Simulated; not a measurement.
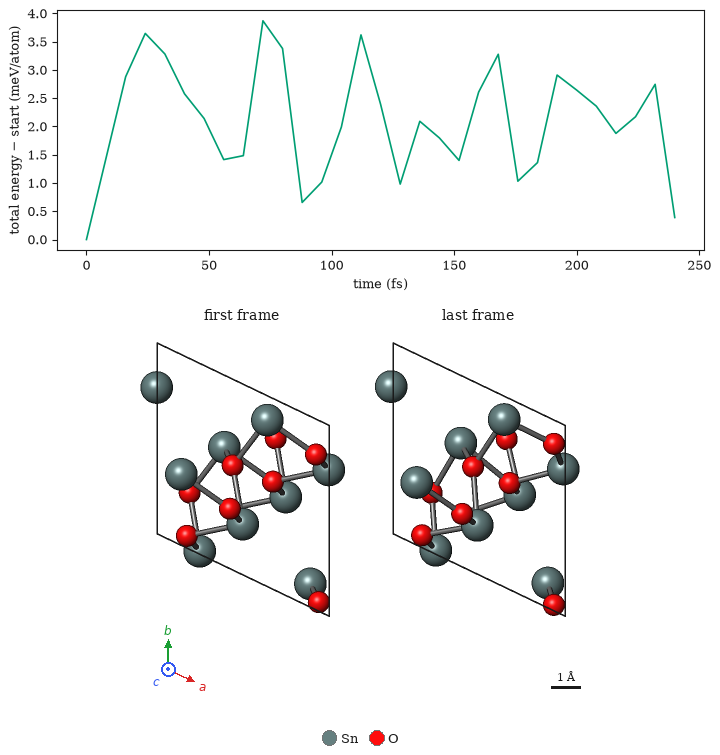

First-principles dynamics of a 16-atom cell of SnO (set up in Pmn2_1), 240 fs long. The picture is a ball-and-stick view of the simulation cell, seen along the c axis. Bonds to atoms that aren't drawn are left out.

Level of theory: DFT PBE+D3(BJ), scalar-relativistic, plane waves, PAW. Settings: plane-wave cutoff 420 eV; k-point mesh 2 × 2 × 2; Fermi-Dirac smearing 0.103 eV; volume 1.04 times that of the reference cell; constant energy (NVE); velocities drawn for 1200 K; time step 8 fs.

The input:
```yaml
crystal:
  lattice:
    - [0.0, -5.7487718259, 4.2775286081]
    - [0.0, 5.7487718259, 4.2775286081]
    - [-6.7983097312, 0.0, -4.2775286081]
  atoms:
    - { symbol: Sn, position: [0.3906175, 0.6225265, 0.5] }
    - { symbol: Sn, position: [0.8906175, 0.1225265, 0.5] }
    - { symbol: Sn, position: [0.1406175, 0.3725265, 0.0] }
    - { symbol: Sn, position: [0.6406175, 0.8725265, 0.0] }
    - { symbol: Sn, position: [0.7475265, 0.5156175, 0.25] }
    - { symbol: Sn, position: [0.2475265, 0.0156175, 0.25] }
    - { symbol: Sn, position: [0.4975265, 0.2656175, 0.75] }
    - { symbol: Sn, position: [0.9975265, 0.7656175, 0.75] }
    - { symbol: O, position: [0.1728035, 0.0640535, 0.5] }
    - { symbol: O, position: [0.6728035, 0.5640535, 0.5] }
    - { symbol: O, position: [0.9228035, 0.8140535, 0.0] }
    - { symbol: O, position: [0.4228035, 0.3140535, 0.0] }
    - { symbol: O, position: [0.1890535, 0.2978035, 0.25] }
    - { symbol: O, position: [0.6890535, 0.7978035, 0.25] }
    - { symbol: O, position: [0.9390535, 0.0478035, 0.75] }
    - { symbol: O, position: [0.4390535, 0.5478035, 0.75] }
basis:
  ecutwfc: 420
kpoints:
  mp_grid: { grid: [2, 2, 2], shift: [0.5, 0.5, 0.5] }
hamiltonian:
  xc: pbe
  dispersion: d3bj
scf:
  occupations: { method: fermi_dirac, width: 0.1034 }
  lower_state_search: "off"
  convergence: { dr2_threshold: 1.0e-07 }
output:
  forces: true
  stress: true
md:
  timestep: 8.0
  n_steps: 30
  ensemble: nve
  temperature: 1200.0
  initial_velocities: maxwell_boltzmann
  seed: 7718
```

Launched with:
```bash
dft run input.yaml --threads 4 --pin off --max-ram 5120MiB --backend cpu --events-out ev --progress --plain --runs-dir out
```

Question: How well is the energy conserved, and can the run be trusted?

Answer: The total energy stays between 0 and 3.9 meV per atom of its start. A straight-line fit has a slope that amounts to −0.21 meV per atom over 240 fs (0.3 % of the mean kinetic energy), and the ripple about it is 4.4 % of the kinetic energy's fluctuation. That is tolerable for a short run, though not tight (an offset or drift over 2 % of the kinetic energy, or a ripple over 7 %). The time step of 8 fs is long for the fastest vibrations here (lightest element oxygen). The mean temperature in the second half is 674 K (standard deviation 70 K). The potential energy still changes at the end, so equilibrium isn't shown. The potential energy in the second half lies on average 65.7 meV per atom above the first frame. The mean pressure there is −1.2 GPa.

The run took 4.1 min on 4 threads of Arm Neoverse N1, with other jobs on the host, peak memory 1 GiB.
